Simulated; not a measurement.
# Single-point calculation of TaN

TaN (6 atoms in the cell), computed with DFT, r2SCAN, plane waves, PAW, no spin polarisation.

The structure derives from an entry of the Crystallography Open Database. Some settings of this run were made unusual or wrong on purpose.

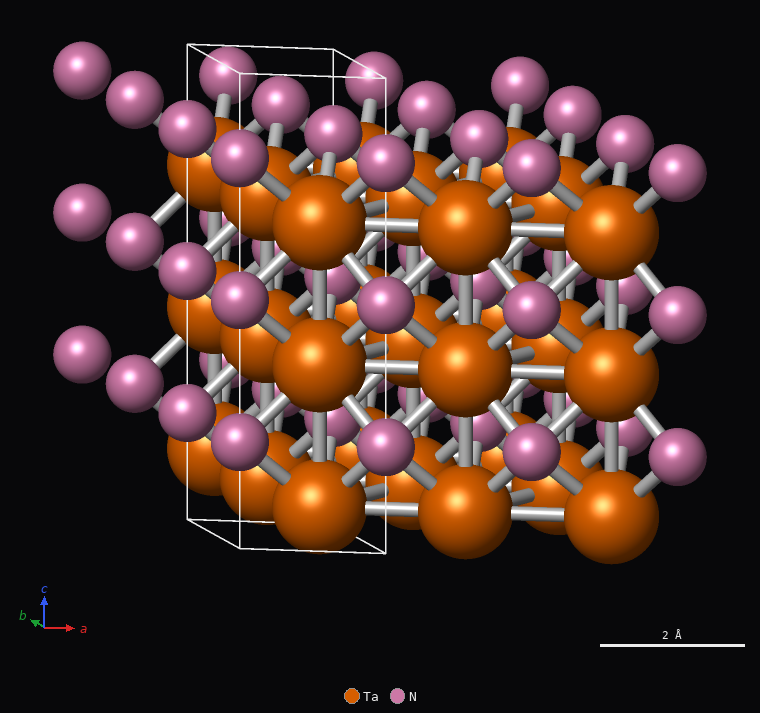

*The input geometry (ball-and-stick view of the cell of the calculation, set on other vectors, repeated 3 × 3 × 1, seen slightly off an axis). An atom can appear more than once, as a periodic image.*

## Outcome

| quantity | value |
| --- | --- |
| outcome | converged |
| space group (tolerance 0.01 Å) | P3m1 (156) |
| electrons treated | 54 |
| free energy | −30844.4499 eV |
| Fermi energy | 54.699 eV |
| gap on the k-point mesh | none (metallic) |
| pressure | 2493.51 GPa |
| largest force (length of the vector) | 69.047 eV/Å |
| hardware | 2 threads of Intel Xeon @ 2.50GHz (Skylake/Cascade Lake), 189 GiB of memory available, shared host |
| wall time | 2.6 min (CPU time 5.2 min) |
| peak memory | 0.6 GiB |

## What went wrong

This input holds a deliberate fault: a lattice far too small (`crystal.lattice`). The atoms are squeezed together and the pressure is enormous. The program still converged; that alone doesn't make its numbers results for the intended system.

## Input
```yaml
crystal:
  lattice:
    - [-2.05530803, 0.0, 0.0]
    - [-1.02765401, -1.77994897, 0.0]
    - [0.0, 0.0, 6.75769896]
  atoms:
    - { symbol: Ta, position: [0.3333333333, 0.3333333333, 0.0746862635] }
    - { symbol: Ta, position: [0.3333333333, 0.3333333333, 0.3734910783] }
    - { symbol: Ta, position: [0.3333333333, 0.3333333333, 0.6722958932] }
    - { symbol: "N", position: [0.0, 0.0, 0.8216983007] }
    - { symbol: "N", position: [0.0, 0.0, 0.2240886709] }
    - { symbol: "N", position: [0.0, 0.0, 0.5228934858] }
basis:
  ecutwfc: 500
kpoints:
  mp_grid: { grid: [23, 23, 7] }
hamiltonian:
  xc: r2scan
scf:
  occupations: { method: gaussian, width: 0.15 }
  max_iter: 80
output:
  forces: true
  eigenvalues: true
  stress: true
```

Launched with:
```bash
dft run input.yaml --threads 2 --pin off --max-ram 5120MiB --backend cpu --events-out ev --progress --plain --runs-dir out
```

## Output
```
Engine: dft, x86_64-unknown-linux-gnu
Pseudopotentials: kind: paw
Pseudopotential: Ta, paw, valence charge 13, recommended cutoff 500 eV (meta_gga), Ta.paw
Pseudopotential: N, paw, valence charge 5, recommended cutoff 500 eV (meta_gga), N.paw
Functional definition: r2SCAN
  parameter k0 = 0.174
  parameter k1 = 0.065
  parameter a1 = 4.9479
  exchange = r2scan_x(k0 = k0, k1 = k1, a1 = a1)
  correlation = r2scan_c
Crystal: 6 atoms, lattice volume = 24.722 Å³
Basis set: ecut = 500 eV, 637 PW (Γ), exchange–correlation on 60×60×200 points (64 copies of the dense FFT grid, shifted against one another)
Bands: 33, of which v1, the nominal top of the filled ones, is band 27 counted from 1 (26 counted from 0)
Symmetry: 6 space group operations
Space group: P3m1 (ITA 156), of the structure as read, at distance tolerance 2.9e-5 Å
k-points: 356 of 3703 (time reversal used)
Non-local potential: Ta, projectors of the file, l = 0: 3, l = 1: 2, l = 2: 2, l = 3: 1
Non-local potential: N, projectors of the file, l = 0: 2, l = 1: 2, l = 2: 1
PAW form: soft (Blöchl's): semilocal exchange-correlation on the pseudo side does not see the compensation charge
PAW frozen core: Ta, regenerated for the run's functional (the file was generated under x = pbe(κ = 0.804, μ = 0.2195149727645171), c = pbe(β = 0.06672455060314922))
PAW frozen core: N, regenerated for the run's functional (the file was generated under x = pbe(κ = 0.804, μ = 0.2195149727645171), c = pbe(β = 0.06672455060314922))
PAW one-centre angular grid: Ta, 590 points (default); XC on 160 Gauss nodes
PAW one-centre angular grid: N, 302 points (default); XC on 160 Gauss nodes
Initial density: superposition of atomic densities (neutral atoms: chi_scale 0, normalization atom), corrected by the library's trained network
Initial wavefunctions: pseudopotential atomic-orbital guess
Functional: x = r2scan, c = r2scan; τ floored in thin density (d = 2e-4 eV/Å³)
SCF iter   1: F=—  HF=-31173.834167 eV  |F-HF|=—  |Δ(HF+E_count)|=         —  Δρ=1.33e0  dr2=3.46e3  dr2_τ=6.97e1  ethr=1.77e-3  ⟨swp⟩=14.4  Hψ=96296  notcnv=0
preconditioner: auto → none  [metal: Δε(μ)=0.008 eV  Ē_g=25.352 eV  σ=0.150 eV  W_gap=0.03  n_scr=6 (ndim 8)  ℏωp=47.2 eV  f_vac=0.000  D(μ)=1.37/eV (n_scr^D=6)  sad-step TF]
SCF iter   2: F=—  HF=-30934.335872 eV  |F-HF|=—  |Δ(HF+E_count)|=    2.39e2  Δρ=6.69e-1  dr2=9.57e2  dr2_τ=2.06e1  ethr=1.77e-3  ⟨swp⟩=8.7  Hψ=44303  notcnv=0  defer=473
SCF iter   3: F=—  HF=-30906.394432 eV  |F-HF|=—  |Δ(HF+E_count)|=    2.79e1  Δρ=6.23e-1  dr2=5.61e2  dr2_τ=3.09e1  ethr=1.77e-3  ⟨swp⟩=16.3  Hψ=130111  notcnv=0  defer=571
SCF iter   4: F=—  HF=-30850.798100 eV  |F-HF|=—  |Δ(HF+E_count)|=    5.56e1  Δρ=2.28e-1  dr2=7.64e1  dr2_τ=3.55e0  ethr=1.77e-3  ⟨swp⟩=12.1  Hψ=70303  notcnv=0  defer=748
SCF iter   5: F=—  HF=-30854.020227 eV  |F-HF|=—  |Δ(HF+E_count)|=    3.22e0  Δρ=2.21e-1  dr2=9.31e1  dr2_τ=4.72e0  ethr=1.77e-3  ⟨swp⟩=13.1  Hψ=65819  notcnv=0  defer=643
SCF iter   6: F=—  HF=-30845.948425 eV  |F-HF|=—  |Δ(HF+E_count)|=    8.07e0  Δρ=1.10e-1  dr2=1.64e1  dr2_τ=5.51e-2  ethr=1.77e-3  ⟨swp⟩=10.8  Hψ=40781  notcnv=0  defer=547
SCF iter   7: F=—  HF=-30844.543309 eV  |F-HF|=—  |Δ(HF+E_count)|=    1.41e0  Δρ=4.02e-2  dr2=7.41e-1  dr2_τ=8.61e-2  ethr=1.77e-3  ⟨swp⟩=9.5  Hψ=34057  notcnv=0  defer=478
SCF iter   8: F=—  HF=-30844.460122 eV  |F-HF|=—  |Δ(HF+E_count)|=   8.32e-2  Δρ=1.57e-2  dr2=1.16e-1  dr2_τ=1.70e-2  ethr=1.37e-3  ⟨swp⟩=5.9  Hψ=24024  notcnv=0  defer=373
SCF iter   9: F=—  HF=-30844.453583 eV  |F-HF|=—  |Δ(HF+E_count)|=   6.54e-3  Δρ=8.87e-3  dr2=3.82e-2  dr2_τ=2.10e-3  ethr=2.16e-4  ⟨swp⟩=2.4  Hψ=15446  notcnv=0  defer=321
SCF iter  10: F=—  HF=-30844.449808 eV  |F-HF|=—  |Δ(HF+E_count)|=   3.77e-3  Δρ=1.97e-3  dr2=4.19e-4  dr2_τ=7.77e-5  ethr=7.08e-5  ⟨swp⟩=2.3  Hψ=14071  notcnv=0  defer=315
SCF iter  11: F=—  HF=-30844.449872 eV  |F-HF|=—  |Δ(HF+E_count)|=   6.35e-5  Δρ=5.19e-4  dr2=7.31e-5  dr2_τ=6.14e-6  ethr=7.76e-7  ⟨swp⟩=3.1  Hψ=25243  notcnv=0  defer=310
SCF iter  12: F=—  HF=-30844.449881 eV  |F-HF|=—  |Δ(HF+E_count)|=   8.79e-6  Δρ=1.61e-4  dr2=1.03e-5  dr2_τ=2.40e-6  ethr=1.35e-7  ⟨swp⟩=2.4  Hψ=19835  notcnv=0  defer=309
SCF iter  13: F=—  HF=-30844.449879 eV  |F-HF|=—  |Δ(HF+E_count)|=   1.36e-6  Δρ=7.67e-5  dr2=5.83e-6  dr2_τ=3.01e-7  ethr=1.90e-8  ⟨swp⟩=2.7  Hψ=19299  notcnv=0  defer=308
SCF iter  14: F=-30844.449878 eV  HF=-30844.449878 eV  |F-HF|=3.04e-8  |Δ(HF+E_count)|=   8.05e-7  Δρ=2.02e-5  dr2=7.28e-8  dr2_τ=1.19e-8  ethr=1.85e-10  ⟨swp⟩=19.9  Hψ=106998  notcnv=0
SCF 1 converged in 14 iterations: F = -30844.449878 eV  dr2 = 7.28e-8
  greatest PAW one-centre occupation: 1.015 electrons in one spin orbital (limit 2), on the Ta atom at site 1 (counted from 0), in its partial waves of l = 1
```

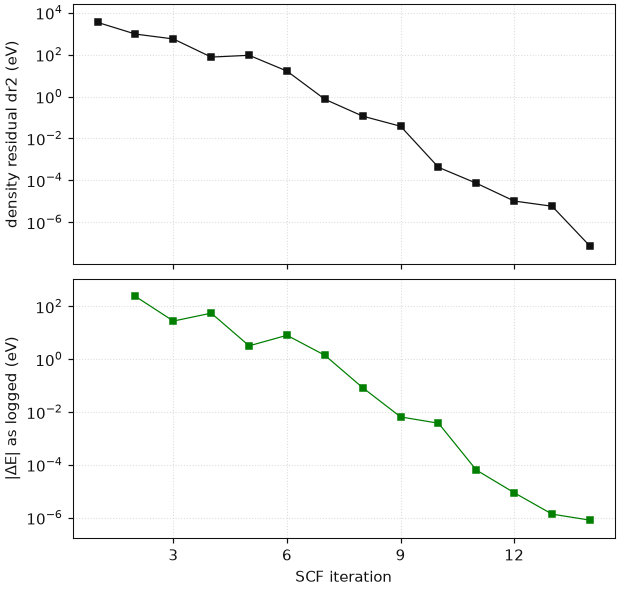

*Convergence of the self-consistent field: density residual dr2 and size of the energy change against the SCF iteration.*

The residual falls almost steadily, with no more than small rises.

```
SCF converged after 14 iterations
Free energy (F): -30844.449878 eV
Harris-Foulkes:  -30844.449878 eV  (|F-HF|=3.04e-8)
Internal energy: -30844.439266 eV  (E = F + TS)
E sigma→0 (E₀):  -30844.444572 eV
Entropy (-TS):   -0.010613 eV (-1.769 meV/atom)
Fermi energy:    54.699294 eV
--- Per-component energies (eV) ---
  E_band       = 1366.417551
  E_kinetic    = 1958.026529
  E_local      = -486.740743  (includes V_loc(G=0)·N_el)
  E_nonlocal   = 323.266074
  E_hartree    = 547.964981
  E_xc         = -884.943820
  E_vxc        = -1053.708329  (∫ρ·V_xc dr)
  E_paw        = -25752.824125  (= ΣΔE_a)
  E_vpaw       = -527.823141  (= ΣTr[D̂ρ^β])
  E_aug_tail   = 0.000363  (compensation charges beyond the density's cutoff)
  E_vtau       = 57.465651  (kinetic-family band-sum trace: ∫τ·v_τ [+ j·A + Jᵃ·Aᵃ] dr)
  E_ewald      = -6546.830991
  E_core_change = -2.357535  (= ΣΔE_core)
  E_smearing   = -0.010613  (= −TS)
  E_closure    = -0.000000  (closes the sum)
  Σ components = -30844.449878   (vs F -30844.449878, Δ=0.00e0)
--- Forces (eV/Å), atoms counted from 1 ---
  atom   1  Ta    -0.00000000     0.00000000   -69.04657292
  atom   2  Ta     0.00000000     0.00000000     0.82192521
  atom   3  Ta     0.00000000    -0.00000000    27.20572546
  atom   4  N      0.00000000    -0.00000000    43.14559217
  atom   5  N      0.00000000     0.00000000    -0.80501491
  atom   6  N     -0.00000000     0.00000000    -1.32130707
  max |Σ_I F_I| component: 3.48e-4 eV/Å
--- Stress (GPa, compression-positive) ---
     2466.680902       0.000000       0.000000
        0.000000    2466.680902      -0.000000
        0.000000      -0.000000    2547.154328
  P = ⅓ Tr σ = 2493.5054 GPa (24935.054 kbar)
--- Band table (eV; the first three rows and the last of 356) ---
  k-point 0: bands = ["-23.4293", "-21.5123", "-20.7299", "3.5074", "8.6052", "14.6917", "19.3206", "19.3206", "21.0046", "21.0046", "21.7946", "21.7946", "29.4525", "35.8837", "37.5872", "39.5154", "39.5154", "40.7991", "41.2154", "41.2154", "42.8706", "46.1753", "46.1889", "46.1889", "50.2291", "50.7127", "50.7127", "52.4297", "53.5875", "53.5875", "56.0096", "60.4465", "60.4465"]
  k-point 1: bands = ["-23.4276", "-21.5211", "-20.7223", "3.4613", "8.7672", "14.4942", "19.3218", "19.3218", "20.9988", "20.9988", "21.7998", "21.7998", "29.7796", "35.5331", "37.8269", "39.5194", "39.5194", "40.7863", "41.2070", "41.2070", "42.4293", "46.1857", "46.1857", "46.1895", "50.5730", "50.6395", "50.6395", "52.4926", "53.8078", "53.8078", "56.0100", "60.2648", "60.2648"]
  k-point 2: bands = ["-23.4239", "-21.5405", "-20.7056", "3.3632", "9.1593", "14.0240", "19.3241", "19.3241", "20.9860", "20.9860", "21.8112", "21.8112", "30.6471", "34.7094", "38.3357", "39.5285", "39.5285", "40.6462", "41.1882", "41.1882", "41.5964", "46.1779", "46.1779", "46.1911", "50.5015", "50.5015", "51.2125", "52.6697", "54.3174", "54.3174", "56.0212", "59.8134", "59.8134"]
  k-point 355: bands = ["-18.5001", "-16.6773", "-15.9973", "4.5913", "6.5986", "7.1731", "8.5821", "9.1501", "9.3850", "10.8438", "14.8595", "18.6833", "25.9716", "29.7403", "32.1026", "36.2745", "37.0618", "41.9268", "42.6493", "43.6995", "44.6401", "45.9146", "47.3673", "51.8301", "52.4270", "54.2646", "55.6355", "56.0378", "56.9680", "57.3544", "60.8602", "61.7170", "62.3199"]
```
